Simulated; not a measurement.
# A point defect in TiO2: what the electrons do

Supercell: a = 8.66 Å, b = 8.66 Å, c = 8.66 Å, α = 117.15°, β = 101.20°, γ = 110.45°.

These are results of an electronic-structure code, DFT PBE, scalar-relativistic, plane waves, PAW, not measurements.

Core electrons are frozen (PAW), so the maps are meaningful between the atoms, not at the nuclei.

Part 1: The defect

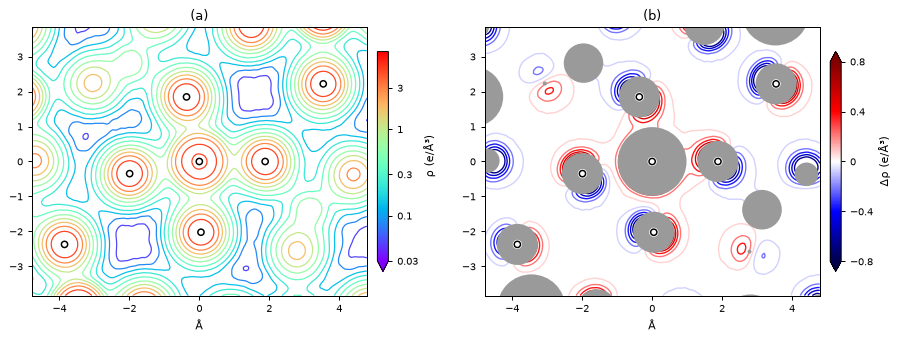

A point defect in TiO2, in a 48-site supercell (relaxed): (a) valence pseudo-density and (b) its difference from the perfect crystal, on a plane through the defect site (centre) and two of its neighbours; periodic copies of the defect may show near the edges. Circles mark nuclei; grey discs cover the cores in (b).

Host space group Pbcn; k mesh 2×2×2, Gaussian smearing of 0.05 eV; spin-polarised. Periodic copies of the defect are only 8.7 Å apart, so its states may overlap. The defect started at one place with small seeded moments; other sites and spin states weren't tried.

Question: Which defect is it: a titanium vacancy, W on a titanium site or interstitial H?

Answer: W on a titanium site: the site holds an atom whose density differs from that of its host twins. Counted by group (filled d shells left out), the cell holds 2 valence electrons more than the perfect one.

Part 2: Spin

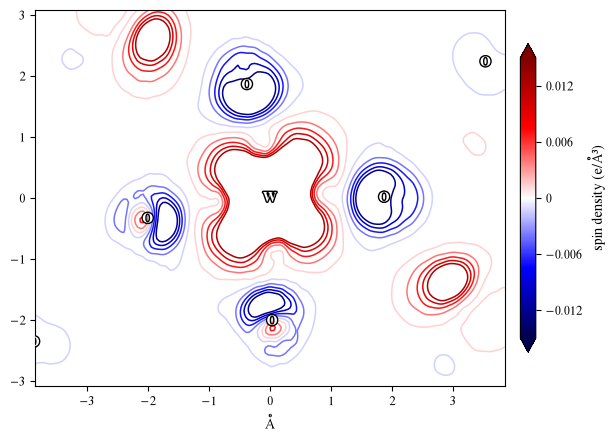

W on a titanium site in TiO2 (48-site supercell, relaxed). Spin density (up less down): a map on a plane through the defect site (centre) and two of its neighbours; periodic copies of the defect may show near the edges.

Question: How large is the moment, and where does it sit?

Answer: The supercell carries 1.8 μB, not a whole number, so levels are partly filled under the smearing.
The unpaired spin is spread over eleven of the cell's 15 Ti atoms, so it isn't localised in this cell: about 40 % lies on the seven atoms within 2.1 Å of the site, out of 48. The largest shares are on the W atom at the site (25 %) and two Ti atoms 3.5 Å from the site (15 % together).
Shares are sums over atomic cells sized by the Bader volumes, so neighbours' cells catch the tails of the central atom's orbitals, and their own moments can be near zero or opposite.
The cell has no gap at its Fermi level, so the moment rests on partly filled levels; PBE's spreading of carriers and the small cell can cause this, and an isolated defect may keep a whole moment.
The cell has no gap at its Fermi level, and in so small a cell a shallow state also piles up near the site, so this doesn't show a bound level.

Part 3: Changing the charge

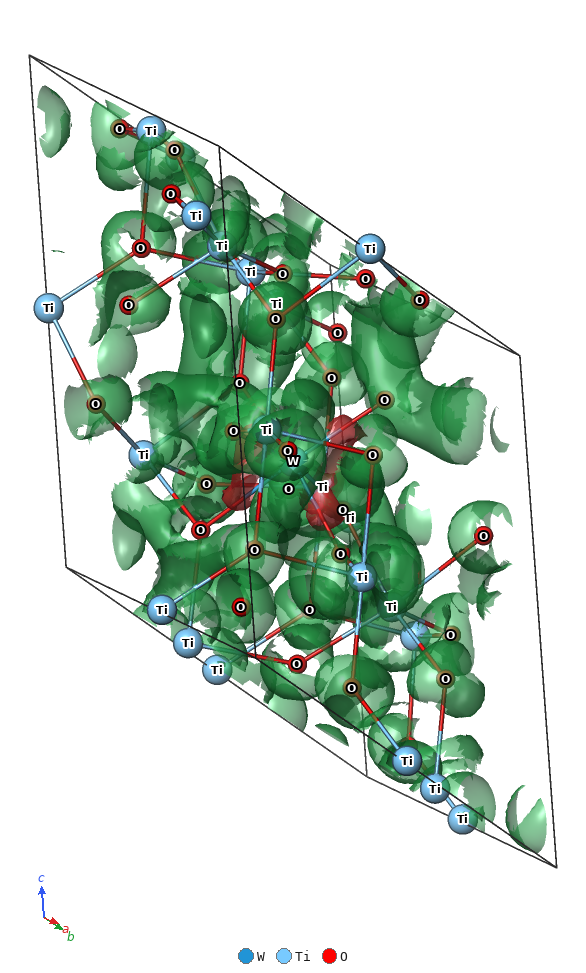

W on a titanium site in TiO2 (48-site supercell, charge +1 at the neutral defect's positions). Change of density from the neutral defect, for each electron removed, positive where density is lost: green surfaces at +0.003 and red ones at −0.003 1/Å³, in the supercell (defect at the centre) seen slightly off an axis (the regions close to the nuclei are left out). Cores are masked to 1.0 Å (W), 1.0 Å (Ti) and 0.6 Å (O).

Host space group Pbcn; k mesh 2×2×2, Gaussian smearing of 0.05 eV; spin-polarised; the charge is compensated by a uniform background, with no correction for the cell's size. Periodic copies of the defect are only 8.7 Å apart, so its states may overlap. The defect started at one place with small seeded moments; other sites and spin states weren't tried.

Question: Where does the charge come from or go?

Answer: The map is the change of the whole density, so it holds the host's screening as well as the carrier: about 10 % of it stands above the even share that like atoms far from the site hold, and about 20 % lies on the seven atoms within 2.1 Å of the site, out of 48. The largest shares are on the W atom at the site (under 10 %).
- Shares are sums over atomic cells sized by the Bader volumes.
- The moment goes from 1.8 to 1.0 μB; a value that isn't whole means levels partly filled under the smearing.
- The neutral cell has no gap at its Fermi level: its highest electrons sit in a partly filled band, so moments needn't be whole; PBE's narrow gaps, its spreading of carriers and the small cell can add to this.

Run times: 2.4 min (neutral defect), 5.2 s (perfect supercell) and 2.4 min (charged defect), on 4 threads of Intel(R) Xeon(R) 6975P-C (Granite Rapids), on a shared host.
